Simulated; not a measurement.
**Nudged elastic band of LiMg₈O₈ (part 1 of 2)**

- system: LiMg₈O₈ (defect cell, 17 atoms in the cell)
- method: DFT PBE, scalar-relativistic, plane waves, PAW, PAW set soft_1, spin-polarised

The structure derives from an entry of the Crystallography Open Database. It belongs to a series of runs on one base structure; here: band between the two ends.

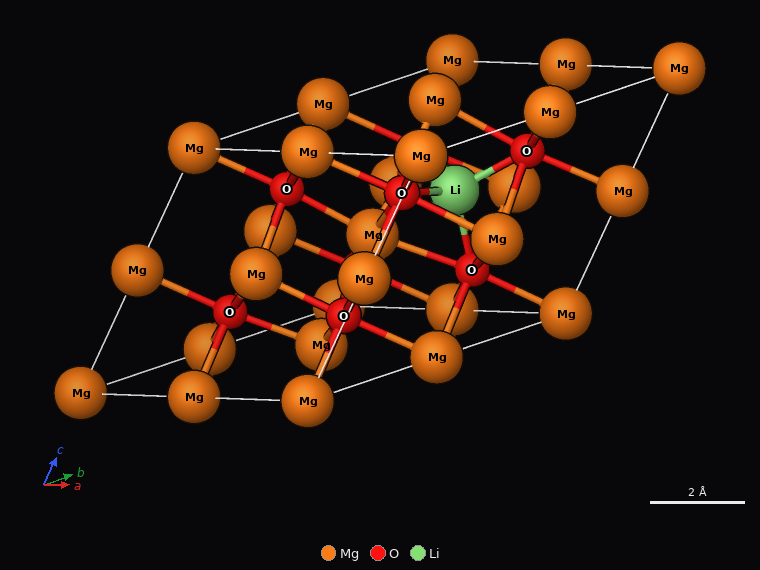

*The structure as given in the input (ball-and-stick view of the cell of the calculation, seen at an oblique angle). An atom can appear more than once, as a periodic image.*

Input
```yaml
crystal:
  lattice:
    - [0.0, 4.3425, 4.3425]
    - [4.3425, 0.0, 4.3425]
    - [4.3425, 4.3425, 0.0]
  atoms:
    - { symbol: Mg, position: [-0.00062505, 0.00045435, 0.00117083] }
    - { symbol: O, position: [0.24907696, 0.25012759, 0.25082479] }
    - { symbol: Mg, position: [-0.00058248, 0.00045564, 0.50090229] }
    - { symbol: O, position: [0.24905088, 0.25011287, 0.75198315] }
    - { symbol: Mg, position: [-0.00059803, 0.50024055, 0.00115024] }
    - { symbol: O, position: [0.24906151, 0.75125683, 0.25081643] }
    - { symbol: Mg, position: [0.03645276, 0.48802704, 0.48877462] }
    - { symbol: O, position: [0.26006185, 0.74685272, 0.74749639] }
    - { symbol: Mg, position: [0.49919767, 0.00045401, 0.00116739] }
    - { symbol: O, position: [0.75017167, 0.25012569, 0.250823] }
    - { symbol: Mg, position: [0.48696718, 0.03744031, 0.48882139] }
    - { symbol: O, position: [0.74579543, 0.2611172, 0.74751088] }
    - { symbol: Mg, position: [0.48701144, 0.48810711, 0.03806532] }
    - { symbol: O, position: [0.74576589, 0.74683071, 0.2618572] }
    - { symbol: Mg, position: [0.48694232, 0.48802552, 0.48877025] }
    - { symbol: O, position: [0.74579115, 0.74683518, 0.74747622] }
    - { symbol: Li, position: [0.62436395, 0.62537335, 0.6260662] }
magnetization:
  spin_polarized: true
basis:
  ecutwfc: 420.0
kpoints:
  mp_grid: { grid: [2, 2, 2] }
hamiltonian:
  xc: pbe
  pseudopotentials: { kind: paw, paw: { folder: soft_1 } }
scf:
  occupations: { method: fermi_dirac, width: 0.02 }
  lower_state_search: "off"
neb:
  images: 3
  f_tol: 0.03
  initial_path: idpp
  max_iterations: 80
  optimiser: lbfgs
  final_atoms:
    - { symbol: Mg, position: [0.00031598, -0.00076868, -0.00022364] }
    - { symbol: O, position: [0.25394356, 0.25290756, 0.23884099] }
    - { symbol: Mg, position: [0.0003261, -0.00076696, 0.4994926] }
    - { symbol: O, position: [0.25393142, 0.25290951, 0.75314998] }
    - { symbol: Mg, position: [-0.03675253, 0.51165914, 0.01193031] }
    - { symbol: O, position: [0.24954656, 0.74960286, 0.24984792] }
    - { symbol: Mg, position: [0.00031266, 0.49952794, 0.49948689] }
    - { symbol: O, position: [0.25394448, 0.73859438, 0.75315196] }
    - { symbol: Mg, position: [0.51270721, -0.03761762, 0.01183577] }
    - { symbol: O, position: [0.75067111, 0.24843036, 0.24987042] }
    - { symbol: Mg, position: [0.50058854, -0.00076655, 0.49949234] }
    - { symbol: O, position: [0.73966156, 0.25290231, 0.75314432] }
    - { symbol: Mg, position: [0.51280748, 0.51167425, 0.01194394] }
    - { symbol: O, position: [0.75064258, 0.74959822, 0.24984334] }
    - { symbol: Mg, position: [0.51273178, 0.51158793, 0.46258138] }
    - { symbol: O, position: [0.75066514, 0.74962002, 0.74869324] }
    - { symbol: Li, position: [0.37533757, 0.37438651, 0.87460585] }
  order_check: true
```

Hardware: 2 threads of AMD EPYC (Zen 4), 24 GiB of memory available, shared host.

Launch command:
```bash
dft run input.yaml --threads 2 --pin off --max-ram 5120MiB --backend cpu --events-out ev --progress --plain --runs-dir out
```

Log
```
Warning: neb: disabling space-group detection — the band's intermediate images generally break the endpoint symmetry, so no spatial operation reduces the k-mesh or symmetrises the density, except that a semilocal band can use its path's symmetry ahead of convergence; time reversal is kept, so that k and −k are solved as one point where they differ and the mesh holds both, and exact exchange and, on two spinor components, a DFT+U term hold to it where the run has them: on two components no moment then forms, and a state that bears one, which a typed moment (crystal.atoms[].spin; refused beside efield: under a hybrid functional) reaches, can lie lower, under hf by electronvolts; crystal.symmetry.detect: false (a key that needs symmetry detection or time reversal refuses this as the deck is read) with time_reversal: false beside it drops time reversal too
Engine: dft, x86_64-unknown-linux-gnu
Pseudopotentials: kind: paw
Pseudopotential: Mg, paw, valence charge 10, recommended cutoff 420 eV (normal), [file]
Pseudopotential: O, paw, valence charge 6, recommended cutoff 420 eV (normal), [file]
Pseudopotential: Li, paw, valence charge 3, recommended cutoff 420 eV (normal), [file]
Functional definition: PBE
  parameter kappa = 0.804
  parameter beta = 0.06672455060314922
  exchange = pbe_x(kappa = kappa, mu = beta*pi^2/3)
  correlation = pbe_c(beta = beta)
parallel-image band execution: 2 concurrent image workers
NEB image 0
Crystal: 17 atoms, lattice volume = 163.776 Å³
Basis set: ecut = 420 eV, 3143 PW (Γ), exchange–correlation on 90×90×90 points (8 copies of the dense FFT grid, shifted against one another)
Bands: 83, of which v1, the nominal top of the filled ones, is band 66 counted from 1 (65 counted from 0)
Symmetry: 1 space group operations
k-points: 8
Non-local potential: Mg, projectors of the file, l = 0: 3, l = 1: 2, l = 2: 1
Non-local potential: O, projectors of the file, l = 0: 2, l = 1: 2, l = 2: 1
Non-local potential: Li, projectors of the file, l = 0: 3, l = 1: 2, l = 2: 1
PAW form: soft (Blöchl's): semilocal exchange-correlation on the pseudo side does not see the compensation charge
PAW one-centre angular grid: Mg, 110 points (default); XC on 64 Gauss nodes
PAW one-centre angular grid: O, 110 points (default); XC on 64 Gauss nodes
PAW one-centre angular grid: Li, 110 points (default); XC on 96 Gauss nodes
Initial density: superposition of atomic densities (chi_scale 0.1, normalization cell, long waves kept (reshape's long-wave potential 0.02 eV rms))
Initial wavefunctions: pseudopotential atomic-orbital guess
Functional: x = pbe(κ = 0.804, μ = 0.2195149727645171), c = pbe(β = 0.06672455060314922)
SCF iter   1: F=—  HF=-20153.123722 eV  |F-HF|=—  |Δ(HF+E_count)|=         —  Δρ=3.62e-2 (↑3.62e-2 ↓3.62e-2)  dr2=5.80e0  dr2_m=0.00e0  M=0.000 μB ∫|m|=0.000 μB  β_m=0.30  ethr=3.10e-3  ⟨swp⟩=5.9  Hψ=2776  notcnv=0  defer=5
preconditioner: auto → Resta (q_TF=auto, 2.629 Å⁻¹)  ε∞=3.5  [insulator: Δε(μ)=0.102 eV  Ē_g=14.814 eV  σ=0.020 eV  W_gap=0.72  n_scr=58 (ndim 8)  ℏωp=23.4 eV  f_vac=0.000  D(μ)=10.58/eV (n_scr^D=112)  ε∞_Penn≈3.5]
spin=Collinear: Resta preconditioning applied to the charge; magnetization (m = ρ↑ − ρ↓) channel mixes plain (no charge-response kernel on spin).
SCF iter   2: F=—  HF=-20152.302440 eV  |F-HF|=—  |Δ(HF+E_count)|=   8.21e-1  Δρ=2.44e-2 (↑2.44e-2 ↓2.44e-2)  dr2=2.75e0  dr2_m=0.00e0  M=0.000 μB ∫|m|=0.000 μB  β_m=0.59  ethr=3.10e-3  ⟨swp⟩=2.0  Hψ=814  notcnv=0  defer=89
SCF iter   3: F=—  HF=-20152.308612 eV  |F-HF|=—  |Δ(HF+E_count)|=   6.17e-3  Δρ=5.95e-3 (↑5.95e-3 ↓5.95e-3)  dr2=1.46e-1  dr2_m=0.00e0  M=0.000 μB ∫|m|=0.000 μB  β_m=0.63  ethr=2.10e-3  ⟨swp⟩=3.0  Hψ=1103  notcnv=0  defer=89
SCF iter   4: F=—  HF=-20152.334996 eV  |F-HF|=—  |Δ(HF+E_count)|=   2.64e-2  Δρ=1.68e-3 (↑1.68e-3 ↓1.68e-3)  dr2=1.77e-2  dr2_m=0.00e0  M=0.000 μB ∫|m|=0.000 μB  β_m=0.68  ethr=1.12e-4  ⟨swp⟩=2.6  Hψ=852  notcnv=0  defer=89
SCF iter   5: F=—  HF=-20152.340335 eV  |F-HF|=—  |Δ(HF+E_count)|=   5.34e-3  Δρ=6.40e-4 (↑6.40e-4 ↓6.40e-4)  dr2=2.12e-3  dr2_m=0.00e0  M=0.000 μB ∫|m|=0.000 μB  β_m=0.79  ethr=1.35e-5  ⟨swp⟩=2.0  Hψ=942  notcnv=0  defer=89
SCF iter   6: F=—  HF=-20152.341074 eV  |F-HF|=—  |Δ(HF+E_count)|=   7.39e-4  Δρ=3.67e-4 (↑3.67e-4 ↓3.67e-4)  dr2=7.56e-4  dr2_m=0.00e0  M=0.000 μB ∫|m|=0.000 μB  β_m=0.72  ethr=1.62e-6  ⟨swp⟩=2.0  Hψ=879  notcnv=0  defer=89
SCF iter   7: F=—  HF=-20152.341080 eV  |F-HF|=—  |Δ(HF+E_count)|=   6.57e-6  Δρ=5.91e-5 (↑5.91e-5 ↓5.91e-5)  dr2=1.67e-5  dr2_m=0.00e0  M=0.000 μB ∫|m|=0.000 μB  β_m=0.76  ethr=5.77e-7  ⟨swp⟩=2.0  Hψ=800  notcnv=0  defer=89
SCF iter   8: F=—  HF=-20152.341142 eV  |F-HF|=—  |Δ(HF+E_count)|=   6.19e-5  Δρ=2.09e-5 (↑2.09e-5 ↓2.09e-5)  dr2=1.96e-6  dr2_m=0.00e0  M=0.000 μB ∫|m|=0.000 μB  β_m=0.79  ethr=1.28e-8  ⟨swp⟩=2.0  Hψ=1002  notcnv=0  defer=89
SCF iter   9: F=-20152.341144 eV  HF=-20152.341144 eV  |F-HF|=9.55e-8  |Δ(HF+E_count)|=   1.65e-6  Δρ=5.35e-6 (↑5.35e-6 ↓5.35e-6)  dr2=8.91e-8  dr2_m=0.00e0  M=0.000 μB ∫|m|=0.000 μB  ethr=7.63e-11  ⟨swp⟩=3.0  Hψ=2085  notcnv=0
SCF 1 converged in 9 iterations: F = -20152.341144 eV  dr2 = 8.91e-8
  greatest PAW one-centre occupation: 1.001 electrons in one spin orbital (limit 2), on the Li atom at site 16 (counted from 0), in its partial waves of l = 0
NSCF: frozen V_eff on 8 k-points
NEB image 4
SCF iter   1: F=—  HF=-20153.124691 eV  |F-HF|=—  |Δ(HF+E_count)|=         —  Δρ=3.62e-2 (↑3.62e-2 ↓3.62e-2)  dr2=5.80e0  dr2_m=0.00e0  M=0.000 μB ∫|m|=0.000 μB  β_m=0.30  ethr=3.10e-3  ⟨swp⟩=5.9  Hψ=2819  notcnv=0  defer=3
preconditioner: auto → Resta (q_TF=auto, 2.629 Å⁻¹)  ε∞=3.5  [insulator: Δε(μ)=0.102 eV  Ē_g=14.814 eV  σ=0.020 eV  W_gap=0.72  n_scr=58 (ndim 8)  ℏωp=23.4 eV  f_vac=0.000  D(μ)=10.56/eV (n_scr^D=112)  ε∞_Penn≈3.5]
spin=Collinear: Resta preconditioning applied to the charge; magnetization (m = ρ↑ − ρ↓) channel mixes plain (no charge-response kernel on spin).
SCF iter   2: F=—  HF=-20152.302227 eV  |F-HF|=—  |Δ(HF+E_count)|=   8.22e-1  Δρ=2.44e-2 (↑2.44e-2 ↓2.44e-2)  dr2=2.75e0  dr2_m=0.00e0  M=0.000 μB ∫|m|=0.000 μB  β_m=0.59  ethr=3.10e-3  ⟨swp⟩=2.0  Hψ=814  notcnv=0  defer=89
SCF iter   3: F=—  HF=-20152.308483 eV  |F-HF|=—  |Δ(HF+E_count)|=   6.26e-3  Δρ=5.97e-3 (↑5.97e-3 ↓5.97e-3)  dr2=1.47e-1  dr2_m=0.00e0  M=0.000 μB ∫|m|=0.000 μB  β_m=0.63  ethr=2.10e-3  ⟨swp⟩=3.0  Hψ=1101  notcnv=0  defer=89
SCF iter   4: F=—  HF=-20152.335038 eV  |F-HF|=—  |Δ(HF+E_count)|=   2.66e-2  Δρ=1.68e-3 (↑1.68e-3 ↓1.68e-3)  dr2=1.76e-2  dr2_m=0.00e0  M=0.000 μB ∫|m|=0.000 μB  β_m=0.68  ethr=1.12e-4  ⟨swp⟩=2.6  Hψ=852  notcnv=0  defer=89
SCF iter   5: F=—  HF=-20152.340371 eV  |F-HF|=—  |Δ(HF+E_count)|=   5.33e-3  Δρ=6.40e-4 (↑6.40e-4 ↓6.40e-4)  dr2=2.11e-3  dr2_m=0.00e0  M=0.000 μB ∫|m|=0.000 μB  β_m=0.79  ethr=1.35e-5  ⟨swp⟩=2.0  Hψ=942  notcnv=0  defer=89
SCF iter   6: F=—  HF=-20152.341110 eV  |F-HF|=—  |Δ(HF+E_count)|=   7.39e-4  Δρ=3.67e-4 (↑3.67e-4 ↓3.67e-4)  dr2=7.53e-4  dr2_m=0.00e0  M=0.000 μB ∫|m|=0.000 μB  β_m=0.72  ethr=1.61e-6  ⟨swp⟩=2.0  Hψ=879  notcnv=0  defer=89
SCF iter   7: F=—  HF=-20152.341114 eV  |F-HF|=—  |Δ(HF+E_count)|=   4.04e-6  Δρ=5.90e-5 (↑5.90e-5 ↓5.90e-5)  dr2=1.64e-5  dr2_m=0.00e0  M=0.000 μB ∫|m|=0.000 μB  β_m=0.76  ethr=5.75e-7  ⟨swp⟩=2.0  Hψ=800  notcnv=0  defer=89
SCF iter   8: F=—  HF=-20152.341174 eV  |F-HF|=—  |Δ(HF+E_count)|=   6.05e-5  Δρ=2.09e-5 (↑2.09e-5 ↓2.09e-5)  dr2=1.96e-6  dr2_m=0.00e0  M=0.000 μB ∫|m|=0.000 μB  β_m=0.79  ethr=1.25e-8  ⟨swp⟩=2.0  Hψ=997  notcnv=0  defer=89
SCF iter   9: F=-20152.341176 eV  HF=-20152.341176 eV  |F-HF|=9.70e-8  |Δ(HF+E_count)|=   1.69e-6  Δρ=5.31e-6 (↑5.31e-6 ↓5.31e-6)  dr2=8.72e-8  dr2_m=0.00e0  M=0.000 μB ∫|m|=0.000 μB  ethr=7.63e-11  ⟨swp⟩=3.0  Hψ=2085  notcnv=0
SCF 2 converged in 9 iterations: F = -20152.341176 eV  dr2 = 8.72e-8
NSCF: frozen V_eff on 8 k-points
NEB end point (image 0): max|allowed force component| = 1.878e-2 eV/Å (the criterion of neb.relax_end_points is 1.000e-2)
NEB end point (image 4): max|allowed force component| = 1.725e-2 eV/Å (the criterion of neb.relax_end_points is 1.000e-2)
NEB image 1
[...]
Initial density: superposition of atomic densities (chi_scale 0.1, normalization cell, long waves kept (reshape's long-wave potential 0.04 eV rms))
preconditioner: auto → Resta (q_TF=auto, 2.629 Å⁻¹)  ε∞=3.5  [insulator: Δε(μ)=0.047 eV  Ē_g=14.739 eV  σ=0.020 eV  W_gap=0.53  n_scr=58 (ndim 8)  ℏωp=23.4 eV  f_vac=0.000  D(μ)=4.78/eV (n_scr^D=26)  ε∞_Penn≈3.5]
spin=Collinear: Resta preconditioning applied to the charge; magnetization (m = ρ↑ − ρ↓) channel mixes plain (no charge-response kernel on spin).
preconditioner: auto → Kerker (q_TF=auto, 2.629 Å⁻¹)  [metal: Δε(μ)=0.036 eV  Ē_g=14.859 eV  σ=0.020 eV  W_gap=0.43  n_scr=58 (ndim 8)  ℏωp=23.4 eV  f_vac=0.000  D(μ)=6.20/eV (n_scr^D=58)]
spin=Collinear: Kerker preconditioning applied to the charge; magnetization (m = ρ↑ − ρ↓) channel mixes plain (no charge-response kernel on spin).
NEB image 2
Initial density: superposition of atomic densities (chi_scale 0.1, normalization cell, long waves kept (reshape's long-wave potential 0.05 eV rms))
preconditioner: auto → Resta (q_TF=auto, 2.629 Å⁻¹)  ε∞=3.5  [insulator: Δε(μ)=0.158 eV  Ē_g=14.664 eV  σ=0.020 eV  W_gap=0.50  n_scr=58 (ndim 8)  ℏωp=23.4 eV  f_vac=0.000  D(μ)=6.45/eV (n_scr^D=58)  ε∞_Penn≈3.5]
spin=Collinear: Resta preconditioning applied to the charge; magnetization (m = ρ↑ − ρ↓) channel mixes plain (no charge-response kernel on spin).
NEB image 3
preconditioner: auto → Resta (q_TF=auto, 2.629 Å⁻¹)  ε∞=3.5  [insulator: Δε(μ)=0.048 eV  Ē_g=14.739 eV  σ=0.020 eV  W_gap=0.53  n_scr=58 (ndim 8)  ℏωp=23.4 eV  f_vac=0.000  D(μ)=4.73/eV (n_scr^D=26)  ε∞_Penn≈3.5]
spin=Collinear: Resta preconditioning applied to the charge; magnetization (m = ρ↑ − ρ↓) channel mixes plain (no charge-response kernel on spin).
preconditioner: auto → Kerker (q_TF=auto, 2.629 Å⁻¹)  [metal: Δε(μ)=0.035 eV  Ē_g=14.859 eV  σ=0.020 eV  W_gap=0.42  n_scr=58 (ndim 8)  ℏωp=23.4 eV  f_vac=0.000  D(μ)=6.25/eV (n_scr^D=58)]
spin=Collinear: Kerker preconditioning applied to the charge; magnetization (m = ρ↑ − ρ↓) channel mixes plain (no charge-response kernel on spin).
NEB iter   1: max|band force component| = 3.054e0 eV/Å  barrier→ = 2.1956 eV  barrier← = 2.1956 eV  Δτ_max = 0.0558 Å  (50 SCF iters)
  M     (μB):  +0.0000  +0.0000  +0.0000  +0.0000  +0.0000
  M_abs (μB):   0.0000   0.0000   0.0000   0.0000   0.0000
NEB image 1
Initial density: handed on by an earlier stage of this run
Initial wavefunctions: those handed on with the density
preconditioner: auto → Kerker (q_TF=auto, 2.629 Å⁻¹)  [metal: Δε(μ)=0.046 eV  Ē_g=15.003 eV  σ=0.020 eV  W_gap=0.46  n_scr=58 (ndim 8)  ℏωp=23.4 eV  f_vac=0.000  D(μ)=13.11/eV (n_scr^D=168)]
spin=Collinear: Kerker preconditioning applied to the charge; magnetization (m = ρ↑ − ρ↓) channel mixes plain (no charge-response kernel on spin).
NEB image 2
preconditioner: auto → Resta (q_TF=auto, 2.629 Å⁻¹)  ε∞=3.5  [insulator: Δε(μ)=0.071 eV  Ē_g=14.938 eV  σ=0.020 eV  W_gap=0.56  n_scr=58 (ndim 8)  ℏωp=23.4 eV  f_vac=0.000  D(μ)=10.16/eV (n_scr^D=112)  ε∞_Penn≈3.5]
spin=Collinear: Resta preconditioning applied to the charge; magnetization (m = ρ↑ − ρ↓) channel mixes plain (no charge-response kernel on spin).
NEB image 3
spin=Collinear: Kerker preconditioning applied to the charge; magnetization (m = ρ↑ − ρ↓) channel mixes plain (no charge-response kernel on spin).
NEB iter   2: max|band force component| = 1.596e0 eV/Å  barrier→ = 1.8176 eV  barrier← = 1.8176 eV  Δτ_max = 0.0942 Å  (23 SCF iters)
[... from here on the SCF iterations and repeated set-up lines of each step are left out, up to the last step ...]
NEB image 1
NEB image 2
NEB image 3
NEB iter   3: max|band force component| = 4.052e-1 eV/Å  barrier→ = 1.4327 eV  barrier← = 1.4327 eV  CI = image 2  Δτ_max = 0.0062 Å  (22 SCF iters)
NEB image 1
NEB image 2
NEB image 3
NEB iter   4: max|band force component| = 3.317e-1 eV/Å  barrier→ = 1.4129 eV  barrier← = 1.4129 eV  CI = image 2  Δτ_max = 0.0513 Å  (17 SCF iters)
NEB image 1
NEB image 2
NEB image 3
NEB iter   5: max|band force component| = 2.016e-1 eV/Å  barrier→ = 1.3365 eV  barrier← = 1.3366 eV  CI = image 2  Δτ_max = 0.0298 Å  (21 SCF iters)
NEB image 1
NEB image 2
NEB image 3
NEB iter   6: max|band force component| = 1.887e-1 eV/Å  barrier→ = 1.3274 eV  barrier← = 1.3275 eV  CI = image 2  Δτ_max = 0.0111 Å  (23 SCF iters)
NEB image 1
NEB image 2
NEB image 3
NEB iter   7: max|band force component| = 7.161e-2 eV/Å  barrier→ = 1.3230 eV  barrier← = 1.3231 eV  CI = image 2  Δτ_max = 0.0075 Å  (18 SCF iters)
NEB image 1
NEB image 2
NEB image 3
NEB iter   8: max|band force component| = 7.147e-2 eV/Å  barrier→ = 1.3205 eV  barrier← = 1.3206 eV  CI = image 2  Δτ_max = 0.0185 Å  (18 SCF iters)
NEB image 1
NEB image 2
NEB image 3
NEB iter   9: max|band force component| = 1.045e-1 eV/Å  barrier→ = 1.3144 eV  barrier← = 1.3144 eV  CI = image 2  Δτ_max = 0.0016 Å  (20 SCF iters)
NEB image 1
NEB image 2
NEB image 3
NEB iter  10: max|band force component| = 9.012e-2 eV/Å  barrier→ = 1.3136 eV  barrier← = 1.3136 eV  CI = image 2  Δτ_max = 0.0230 Å  (15 SCF iters)
NEB image 1
NEB image 2
NEB image 3
NEB iter  11: max|band force component| = 1.441e-1 eV/Å  barrier→ = 1.3040 eV  barrier← = 1.3041 eV  CI = image 2  Δτ_max = 0.0021 Å  (21 SCF iters)
NEB image 1
NEB image 2
NEB image 3
NEB iter  12: max|band force component| = 1.231e-1 eV/Å  barrier→ = 1.3030 eV  barrier← = 1.3030 eV  CI = image 2  Δτ_max = 0.0166 Å  (14 SCF iters)
NEB image 1
NEB image 2
NEB image 3
NEB iter  13: max|band force component| = 1.412e-1 eV/Å  barrier→ = 1.2963 eV  barrier← = 1.2963 eV  CI = image 2  Δτ_max = 0.0025 Å  (18 SCF iters)
NEB image 1
NEB image 2
NEB image 3
NEB iter  14: max|band force component| = 1.158e-1 eV/Å  barrier→ = 1.2953 eV  barrier← = 1.2953 eV  CI = image 2  Δτ_max = 0.0167 Å  (14 SCF iters)
NEB image 1
NEB image 2
NEB image 3
NEB iter  15: max|band force component| = 1.448e-1 eV/Å  barrier→ = 1.2883 eV  barrier← = 1.2884 eV  CI = image 2  Δτ_max = 0.0023 Å  (21 SCF iters)
NEB image 1
NEB image 2
NEB image 3
NEB iter  16: max|band force component| = 1.235e-1 eV/Å  barrier→ = 1.2873 eV  barrier← = 1.2873 eV  CI = image 2  Δτ_max = 0.0144 Å  (14 SCF iters)
NEB image 1
NEB image 2
NEB image 3
NEB iter  17: max|band force component| = 1.399e-1 eV/Å  barrier→ = 1.2812 eV  barrier← = 1.2813 eV  CI = image 2  Δτ_max = 0.0025 Å  (18 SCF iters)
NEB image 1
NEB image 2
NEB image 3
NEB iter  18: max|band force component| = 1.146e-1 eV/Å  barrier→ = 1.2803 eV  barrier← = 1.2804 eV  CI = image 2  Δτ_max = 0.0168 Å  (14 SCF iters)
NEB image 1
NEB image 2
NEB image 3
NEB iter  19: max|band force component| = 1.325e-1 eV/Å  barrier→ = 1.2737 eV  barrier← = 1.2737 eV  CI = image 2  Δτ_max = 0.0023 Å  (20 SCF iters)
NEB image 1
NEB image 2
NEB image 3
NEB iter  20: max|band force component| = 1.133e-1 eV/Å  barrier→ = 1.2727 eV  barrier← = 1.2728 eV  CI = image 2  Δτ_max = 0.0127 Å  (14 SCF iters)
NEB image 1
NEB image 2
NEB image 3
NEB iter  21: max|band force component| = 1.219e-1 eV/Å  barrier→ = 1.2678 eV  barrier← = 1.2678 eV  CI = image 2  Δτ_max = 0.0022 Å  (18 SCF iters)
NEB image 1
NEB image 2
NEB image 3
NEB iter  22: max|band force component| = 1.003e-1 eV/Å  barrier→ = 1.2670 eV  barrier← = 1.2671 eV  CI = image 2  Δτ_max = 0.0150 Å  (14 SCF iters)
NEB image 1
NEB image 2
NEB image 3
NEB iter  23: max|band force component| = 1.115e-1 eV/Å  barrier→ = 1.2618 eV  barrier← = 1.2618 eV  CI = image 2  Δτ_max = 0.0021 Å  (18 SCF iters)
NEB image 1
NEB image 2
NEB image 3
NEB iter  24: max|band force component| = 9.535e-2 eV/Å  barrier→ = 1.2611 eV  barrier← = 1.2612 eV  CI = image 2  Δτ_max = 0.0102 Å  (14 SCF iters)
NEB image 1
NEB image 2
NEB image 3
NEB iter  25: max|band force component| = 9.553e-2 eV/Å  barrier→ = 1.2578 eV  barrier← = 1.2578 eV  CI = image 2  Δτ_max = 0.0017 Å  (18 SCF iters)
NEB image 1
NEB image 2
NEB image 3
NEB iter  26: max|band force component| = 7.922e-2 eV/Å  barrier→ = 1.2573 eV  barrier← = 1.2573 eV  CI = image 2  Δτ_max = 0.0124 Å  (14 SCF iters)
NEB image 1
NEB image 2
NEB image 3
NEB iter  27: max|band force component| = 8.786e-2 eV/Å  barrier→ = 1.2538 eV  barrier← = 1.2538 eV  CI = image 2  Δτ_max = 0.0017 Å  (18 SCF iters)
NEB image 1
NEB image 2
NEB image 3
NEB iter  28: max|band force component| = 7.436e-2 eV/Å  barrier→ = 1.2534 eV  barrier← = 1.2534 eV  CI = image 2  Δτ_max = 0.0076 Å  (14 SCF iters)
NEB image 1
NEB image 2
NEB image 3
NEB iter  29: max|band force component| = 6.910e-2 eV/Å  barrier→ = 1.2514 eV  barrier← = 1.2514 eV  CI = image 2  Δτ_max = 0.0104 Å  (15 SCF iters)
  M     (μB):  +0.0000  +0.0000  +0.0000  +0.0000  +0.0000
  M_abs (μB):   0.0000   0.0000   0.0000   0.0000   0.0000
NEB image 1
preconditioner: auto → Resta (q_TF=auto, 2.629 Å⁻¹)  ε∞=3.4  [insulator: Δε(μ)=0.057 eV  Ē_g=15.002 eV  σ=0.020 eV  W_gap=0.50  n_scr=58 (ndim 8)  ℏωp=23.4 eV  f_vac=0.000  D(μ)=11.48/eV (n_scr^D=136)  ε∞_Penn≈3.4]
spin=Collinear: Resta preconditioning applied to the charge; magnetization (m = ρ↑ − ρ↓) channel mixes plain (no charge-response kernel on spin).
NEB image 2
preconditioner: auto → Resta (q_TF=auto, 2.629 Å⁻¹)  ε∞=3.5  [insulator: Δε(μ)=0.054 eV  Ē_g=14.927 eV  σ=0.020 eV  W_gap=0.55  n_scr=58 (ndim 8)  ℏωp=23.4 eV  f_vac=0.000  D(μ)=13.35/eV (n_scr^D=168)  ε∞_Penn≈3.5]
spin=Collinear: Resta preconditioning applied to the charge; magnetization (m = ρ↑ − ρ↓) channel mixes plain (no charge-response kernel on spin).
NEB image 3
preconditioner: auto → Resta (q_TF=auto, 2.629 Å⁻¹)  ε∞=3.4  [insulator: Δε(μ)=0.057 eV  Ē_g=15.002 eV  σ=0.020 eV  W_gap=0.50  n_scr=58 (ndim 8)  ℏωp=23.4 eV  f_vac=0.000  D(μ)=11.47/eV (n_scr^D=136)  ε∞_Penn≈3.4]
spin=Collinear: Resta preconditioning applied to the charge; magnetization (m = ρ↑ − ρ↓) channel mixes plain (no charge-response kernel on spin).
NEB iter  30: max|band force component| = 9.406e-2 eV/Å  barrier→ = 1.2491 eV  barrier← = 1.2492 eV  CI = image 2  Δτ_max = 0.0019 Å  (16 SCF iters)
  M     (μB):  +0.0000  +0.0000  +0.0000  +0.0000  +0.0000
  M_abs (μB):   0.0000   0.0000   0.0000   0.0000   0.0000
```
